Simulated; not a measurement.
Run report: In$_{16}$O$_{24}$F, single-point calculation (part 2 of 2)

Continued. System: In$_{16}$O$_{24}$F (defect cell, 41 atoms in the cell). Method: DFT PBE, scalar-relativistic, plane waves, PAW, spin-polarised; cutoff 420 eV, 3×3×3 k-mesh, Gaussian smearing of 0.05 eV, collinear spins. The structure derives from an entry of the Crystallography Open Database.

**What the program printed, continued**
```
  k-point 1 ↑: bands = ["-13.0930", "-8.5435", "-8.2632", "-8.1009", "-8.0053", "-7.9649", "-7.8531", "-7.8011", "-7.7401", "-7.6932", "-7.6580", "-7.5959", "-7.5919", "-7.5583", "-7.5408", "-7.4800", "-7.4515", "-7.4320", "-7.4018", "-7.3737", "-7.3578", "-7.3388", "-7.3059", "-7.2672", "-7.1371", "-3.2498", "-3.1920", "-3.1742", "-3.1660", "-3.1424", "-3.1343", "-3.1301", "-3.1070", "-3.0973", "-3.0884", "-3.0746", "-3.0641", "-3.0472", "-3.0440", "-3.0252",
      "-3.0210", "-3.0139", "-3.0060", "-2.9918", "-2.9835", "-2.9753", "-2.9697", "-2.9643", "-2.9558", "-2.9500", "-2.9419", "-2.9322", "-2.9141", "-2.9100", "-2.9085", "-2.8934", "-2.8780", "-2.8627", "-2.8535", "-2.8440", "-2.8327", "-2.8201", "-2.8128", "-2.8044", "-2.7857", "-2.7818", "-2.7690", "-2.7593", "-2.7519", "-2.7493", "-2.7359", "-2.7209", "-2.7190", "-2.7028", "-2.6916", "-2.6805", "-2.6705", "-2.6593", "-2.6529", "-2.6482",
      "-2.6328", "-2.6155", "-2.6115", "-2.5951", "-2.5921", "-2.5793", "-2.5520", "-2.5436", "-2.5314", "-2.5119", "-2.4978", "-2.4825", "-2.4592", "-2.4090", "-2.3798", "-2.2821", "-2.2394", "-2.0951", "-1.9546", "-1.9159", "-1.8483", "-1.6966", "-1.6373", "-1.6064", "-1.5416", "3.5038", "3.6833", "3.9124", "4.0657", "4.1596", "4.2262", "4.3176", "4.5324", "4.6944", "4.8100", "4.8739", "5.0031", "5.0447", "5.0826", "5.2623",
      "5.3672", "5.4431", "5.5921", "5.7253", "5.8411", "5.9329", "6.0355", "6.1430", "6.2138", "6.2306", "6.2824", "6.3893", "6.4694", "6.5406", "6.5937", "6.7031", "6.7365", "6.8476", "6.9328", "7.0774", "7.1790", "7.2130", "7.3257", "7.3720", "7.4284", "7.5175", "7.5622", "7.6336", "7.7039", "7.8288", "7.8992", "8.0096", "8.0434", "8.0952", "8.1499", "8.2107", "8.3139", "8.3436", "8.3939", "8.4564",
      "8.5088", "8.5651", "8.6229", "8.6628", "8.6974", "8.7371", "8.7676", "8.8019", "8.8108", "8.8672", "8.8917", "8.9005", "8.9464", "8.9971", "9.0039", "9.0858", "9.1233", "9.1393", "9.1616", "9.2461", "11.5649", "13.1748", "14.4697", "14.6345", "14.7409", "14.8283", "15.0418", "15.0872", "15.1407", "15.1859", "15.2980", "15.4086", "15.4323", "15.5604", "15.9021"]
  k-point 2 ↑: bands = ["-13.0927", "-8.5332", "-8.2927", "-8.0750", "-8.0163", "-7.9634", "-7.8730", "-7.8329", "-7.7582", "-7.6875", "-7.6322", "-7.5804", "-7.5675", "-7.5407", "-7.5233", "-7.4951", "-7.4748", "-7.4349", "-7.4075", "-7.3817", "-7.3488", "-7.3147", "-7.2932", "-7.2498", "-7.1761", "-3.2236", "-3.2048", "-3.1844", "-3.1699", "-3.1482", "-3.1411", "-3.1128", "-3.0987", "-3.0882", "-3.0838", "-3.0721", "-3.0569", "-3.0486", "-3.0417", "-3.0323",
      "-3.0267", "-3.0181", "-3.0031", "-2.9966", "-2.9841", "-2.9779", "-2.9728", "-2.9663", "-2.9543", "-2.9490", "-2.9416", "-2.9318", "-2.9118", "-2.9104", "-2.8969", "-2.8887", "-2.8760", "-2.8670", "-2.8505", "-2.8435", "-2.8282", "-2.8237", "-2.8175", "-2.7995", "-2.7897", "-2.7828", "-2.7723", "-2.7563", "-2.7509", "-2.7397", "-2.7362", "-2.7226", "-2.7180", "-2.7045", "-2.6959", "-2.6877", "-2.6762", "-2.6568", "-2.6495", "-2.6376",
      "-2.6254", "-2.6189", "-2.6106", "-2.6079", "-2.5815", "-2.5740", "-2.5639", "-2.5532", "-2.5406", "-2.5221", "-2.5002", "-2.4828", "-2.4544", "-2.4151", "-2.3868", "-2.2818", "-2.2574", "-2.1171", "-1.9605", "-1.8987", "-1.8477", "-1.6721", "-1.6617", "-1.5803", "-1.5321", "3.5176", "3.6513", "3.8571", "4.0350", "4.1347", "4.2991", "4.4112", "4.4601", "4.7209", "4.7673", "4.8209", "4.9312", "5.0358", "5.1137", "5.1968",
      "5.3927", "5.5342", "5.6690", "5.8252", "5.8679", "5.9492", "6.0444", "6.1163", "6.1908", "6.2317", "6.3118", "6.3859", "6.4222", "6.5280", "6.6396", "6.7176", "6.7578", "6.8040", "6.9952", "7.1071", "7.1381", "7.2124", "7.2555", "7.3252", "7.4540", "7.4835", "7.5293", "7.6503", "7.7522", "7.7985", "7.9634", "8.0098", "8.0620", "8.0880", "8.1242", "8.2425", "8.2771", "8.3455", "8.4230", "8.4869",
      "8.5263", "8.5672", "8.5802", "8.6370", "8.6894", "8.7105", "8.7742", "8.7892", "8.8225", "8.8745", "8.9059", "8.9361", "8.9501", "8.9810", "9.0291", "9.0439", "9.1015", "9.1236", "9.1388", "9.2234", "11.5543", "13.1610", "14.5441", "14.5863", "14.7654", "14.8162", "15.0101", "15.1047", "15.1944", "15.2107", "15.2621", "15.3703", "15.4082", "15.5895", "15.9269"]
  k-point 13 ↓: bands = ["-12.8827", "-8.2468", "-8.0948", "-8.0377", "-7.9891", "-7.8903", "-7.8537", "-7.8081", "-7.7071", "-7.6463", "-7.6295", "-7.5839", "-7.5507", "-7.5243", "-7.5172", "-7.4980", "-7.4623", "-7.4438", "-7.4122", "-7.3826", "-7.3672", "-7.3430", "-7.2687", "-7.1910", "-6.8654", "-3.2044", "-3.1878", "-3.1771", "-3.1458", "-3.1300", "-3.1150", "-3.0957", "-3.0910", "-3.0829", "-3.0736", "-3.0647", "-3.0614", "-3.0360", "-3.0260", "-3.0234",
      "-3.0124", "-3.0035", "-2.9991", "-2.9797", "-2.9742", "-2.9688", "-2.9554", "-2.9514", "-2.9432", "-2.9324", "-2.9193", "-2.9161", "-2.9091", "-2.8973", "-2.8886", "-2.8830", "-2.8753", "-2.8677", "-2.8615", "-2.8508", "-2.8390", "-2.8354", "-2.8251", "-2.8127", "-2.8036", "-2.7943", "-2.7787", "-2.7708", "-2.7584", "-2.7530", "-2.7335", "-2.7291", "-2.7127", "-2.7004", "-2.6869", "-2.6752", "-2.6681", "-2.6530", "-2.6439", "-2.6336",
      "-2.6188", "-2.6075", "-2.6009", "-2.5885", "-2.5733", "-2.5573", "-2.5435", "-2.5033", "-2.4715", "-2.4323", "-2.3824", "-2.3393", "-2.3132", "-2.2952", "-2.2655", "-2.2485", "-2.2190", "-2.1050", "-2.0767", "-1.9882", "-1.9067", "-1.8458", "-1.7908", "-1.7690", "-1.7447", "3.6704", "3.8784", "3.9848", "4.0500", "4.1440", "4.1756", "4.2539", "4.3317", "4.4154", "4.5336", "4.5993", "4.9089", "5.0875", "5.1524", "5.3132",
      "5.4334", "5.5955", "5.7777", "5.8166", "6.0435", "6.1032", "6.1774", "6.2089", "6.3242", "6.3531", "6.4439", "6.5739", "6.6675", "6.6957", "6.7717", "6.8376", "6.8942", "6.9759", "7.0814", "7.2370", "7.2856", "7.3931", "7.4506", "7.5248", "7.5511", "7.6235", "7.6524", "7.7074", "7.8002", "7.8359", "7.9066", "7.9308", "8.0741", "8.0945", "8.1653", "8.2444", "8.2903", "8.3467", "8.4097", "8.4286",
      "8.4628", "8.5074", "8.5613", "8.6170", "8.6445", "8.6727", "8.7290", "8.7551", "8.8035", "8.8629", "8.8744", "8.9502", "8.9606", "9.0157", "9.0373", "9.0978", "9.1612", "9.1824", "9.2290", "10.1289", "12.7948", "13.6236", "13.8109", "13.9193", "14.2416", "14.6625", "14.7386", "15.0709", "15.0918", "15.1501", "15.2507", "15.3100", "15.3836", "15.5438", "15.9803"]
--- Löwdin populations: 41 sites ---
  site symbol       q [e]    m [muB]
     0     In     11.8164    -0.0116
     1     In     11.8214    -0.0004
     2     In     11.8102    -0.0022
     3     In     11.8229    -0.0002
     4     In     11.8040    -0.0028
     5     In     11.8180    -0.0006
     6     In     11.8269    -0.0006
     7     In     11.8154    -0.0093
     8     In     11.8238    -0.0006
     9     In     11.8154    -0.0030
    10     In     11.7981    -0.0070
    11     In     11.8167    -0.0005
    12     In     11.8200    -0.0004
    13     In     11.8204     0.0013
    14     In     11.8188    -0.0006
    15     In     11.8128    -0.0092
    16      O      6.7391     0.0149
    17      O      6.7380     0.0040
    18      O      6.5253     0.6272
    19      O      6.7360     0.0001
    20      O      6.7434     0.0013
    21      O      6.7312    -0.0007
    22      O      6.7412     0.0140
    23      O      6.7390     0.0011
    24      O      6.7402     0.0013
    25      O      6.7445     0.0012
    26      O      6.7423     0.0023
    27      O      6.7345     0.0029
    28      O      6.7385     0.0036
    29      O      6.7361     0.0017
    30      O      6.7368    -0.0001
    31      O      6.7401     0.0157
    32      O      6.6783     0.1930
    33      O      6.7430     0.0008
    34      O      6.7356     0.0057
    35      O      6.7455     0.0020
    36      O      6.7406     0.0016
    37      O      6.7386     0.0030
    38      O      6.7246     0.0397
    39      O      6.7427     0.0008
    40      F      7.4108     0.1135
  spilling = 0.002988 (of n_electrons = 359.000000)
--- Band densities, each state counted as filled ---
  window                                       electrons  max residual (eV)  cut levels
  e_range: [-0.99, -0.38]          13.370370 + 13.518519             7.7e-7           0
  e_range: [0.38, 0.99]              0.037037 + 1.037037             7.6e-7           0
  e_range: [0.36, 0.47]              0.000000 + 1.000000             6.4e-7           0
```

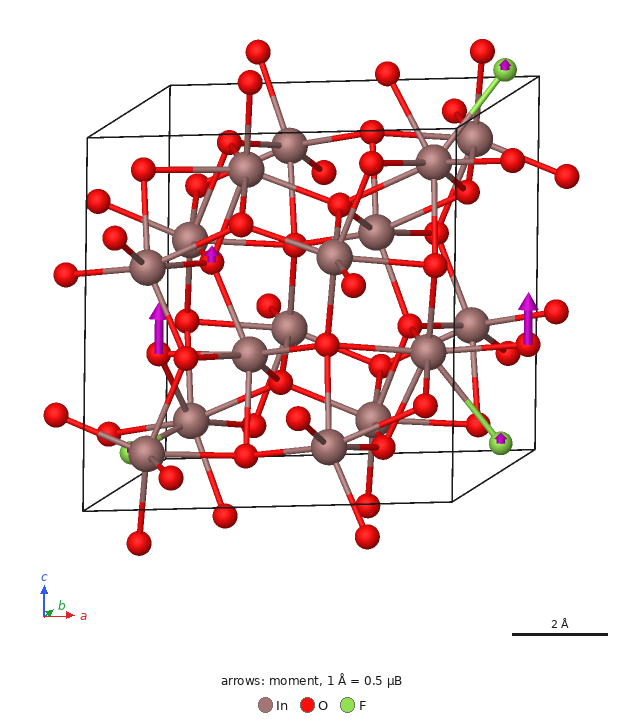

Fig. 1: Magnetic moments of the sites as pink arrows (ball-and-stick view of the cell of the calculation, seen slightly off an axis; bonded neighbours outside the cell are drawn too); small moments hardly show. The run is collinear, so the axis drawn is arbitrary. Site moments: O19 (0.56 μB); O33 (0.18 μB); F41 (0.12 μB). They are counted near the atoms and needn't add up to the moment of the cell. Atoms are counted from 1 in the order of the input.

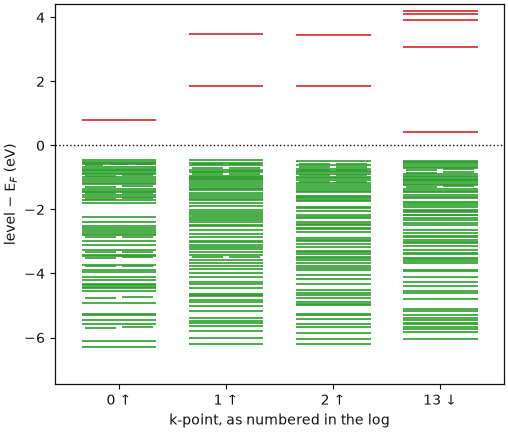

Fig. 2: Kohn–Sham levels near the Fermi level (dotted) at the few k-points that the log prints; levels within 0.02 eV of each other stand side by side. Among these points the highest filled and lowest empty levels are 0.88 eV apart; the gap on the full mesh, 0.78 eV, has an edge at a point that isn't printed.

This output came from the following input.

**Input**
```yaml
crystal:
  lattice:
    - [-5.487, -3.167921, 4.836667]
    - [5.487, -3.167921, 4.836667]
    - [0.0, 6.335842, 4.836667]
  atoms:
    - { symbol: In, position: [0.3669287368, 0.3602152133, 0.3596778663] }
    - { symbol: In, position: [0.8543273784, 0.8649903737, 0.3550899814] }
    - { symbol: In, position: [0.8609488238, 0.3549951919, 0.8626198845] }
    - { symbol: In, position: [0.3579193833, 0.8558495292, 0.8494075806] }
    - { symbol: In, position: [0.1411327719, 0.1330029647, 0.1316566883] }
    - { symbol: In, position: [0.6401865253, 0.6467885401, 0.1382967524] }
    - { symbol: In, position: [0.6425955111, 0.1410635559, 0.6447233334] }
    - { symbol: In, position: [0.1388539321, 0.6434295471, 0.6328519139] }
    - { symbol: In, position: [0.6441373872, 0.638694628, 0.6411163908] }
    - { symbol: In, position: [0.1368635704, 0.1380577186, 0.6297788273] }
    - { symbol: In, position: [0.1455183042, 0.6506124026, 0.1472601008] }
    - { symbol: In, position: [0.6324014384, 0.144494727, 0.1359087011] }
    - { symbol: In, position: [0.859528757, 0.8564372055, 0.8556030574] }
    - { symbol: In, position: [0.3519544989, 0.3586171471, 0.8558720367], spin: 0.01 }
    - { symbol: In, position: [0.3614002496, 0.8638226063, 0.358992023] }
    - { symbol: In, position: [0.8504324705, 0.358523627, 0.354504781] }
    - { symbol: O, position: [0.5985902412, 0.3963451113, 0.7494405507], spin: 0.01 }
    - { symbol: O, position: [0.101512881, 0.894090267, 0.7437645031] }
    - { symbol: O, position: [0.1019476485, 0.4423224693, 0.3571764719], spin: 0.56 }
    - { symbol: O, position: [0.6021834274, 0.9025765022, 0.2467003617] }
    - { symbol: O, position: [0.7452305661, 0.6044467842, 0.3928065669] }
    - { symbol: O, position: [0.2499175567, 0.109584112, 0.3879850911] }
    - { symbol: O, position: [0.2504301106, 0.6050590996, 0.8963903318], spin: 0.01 }
    - { symbol: O, position: [0.7489026051, 0.1001209525, 0.8988410053] }
    - { symbol: O, position: [0.3995259114, 0.7469046781, 0.5976315866] }
    - { symbol: O, position: [0.8914840589, 0.2476796751, 0.6010635633] }
    - { symbol: O, position: [0.899387278, 0.7568350081, 0.1029205077] }
    - { symbol: O, position: [0.3826284537, 0.2560397143, 0.1027202369] }
    - { symbol: O, position: [0.397018018, 0.605298022, 0.2502767445] }
    - { symbol: O, position: [0.899409566, 0.1116146235, 0.2444500563] }
    - { symbol: O, position: [0.8984134472, 0.5976850991, 0.7485422916] }
    - { symbol: O, position: [0.3972606412, 0.1008318997, 0.7429193698], spin: 0.01 }
    - { symbol: O, position: [0.2524383815, 0.3989719382, 0.6046113981], spin: 0.18 }
    - { symbol: O, position: [0.7493159008, 0.8961207854, 0.6003512014] }
    - { symbol: O, position: [0.7229602121, 0.3968471593, 0.097695636] }
    - { symbol: O, position: [0.2604056557, 0.8973319127, 0.0970465623] }
    - { symbol: O, position: [0.6021555558, 0.2426461628, 0.3966919285] }
    - { symbol: O, position: [0.1029455005, 0.7775286796, 0.3975983954] }
    - { symbol: O, position: [0.102851781, 0.2257291105, 0.8800889485], spin: 0.04 }
    - { symbol: O, position: [0.6040097017, 0.7522444463, 0.89422062] }
    - { symbol: F, position: [0.0375795506, 0.4137602928, 0.0980296724], spin: 0.12 }
magnetization:
  spin_polarized: true
basis:
  ecutwfc: 420
  fft_grid_basis: typed
kpoints:
  mp_grid: { grid: [3, 3, 3] }
hamiltonian:
  xc: pbe
  pseudopotentials: { kind: paw }
scf:
  occupations: { method: gaussian, width: 0.05 }
  n_extra_bands: 15
output:
  forces: true
  stress: false
  eigenvalues: true
  bader: false
  write_density: false
  volumetric_format: npy
  populations: true
  band_densities:
    - { e_range: [-0.99, -0.38] }
    - { e_range: [0.38, 0.99] }
    - { e_range: [0.36, 0.47] }
  dos:
    e_range: [-30, 8]
    de: 0.02
    method: { smearing: { sigma: 0.03, scheme: gaussian } }
    projected: { site_lists: { F: [F], In: [In], O: [O] } }
checkpoint:
  read: start.run
  write: ck
  compress: false
  write_wavefunctions: false
  write_every: 100000
```

Command:
```bash
dft run input.yaml --threads 4 --pin off --max-ram 10240MiB --backend cpu --events-out ev --progress --plain --runs-dir out
```

**Results in brief**

| quantity | value |
| --- | --- |
| outcome | converged |
| electrons treated | 359 |
| free energy | −103990.1153 eV |
| Fermi energy | 9.710 eV |
| gap on the k-point mesh | 0.78 eV |
| net moment of the cell | 1.00 μB |
| integrated absolute moment | 1.12 μB |
| largest force (length of the vector) | 0.021 eV/Å |
| hardware | 4 threads of Arm Neoverse V1, 24 GiB of memory available, shared host |
| wall time | 5.6 min (CPU time 21 min) |
| peak memory | 3.4 GiB |

**Remarks**

Notes on the run: no lower state was ruled out.
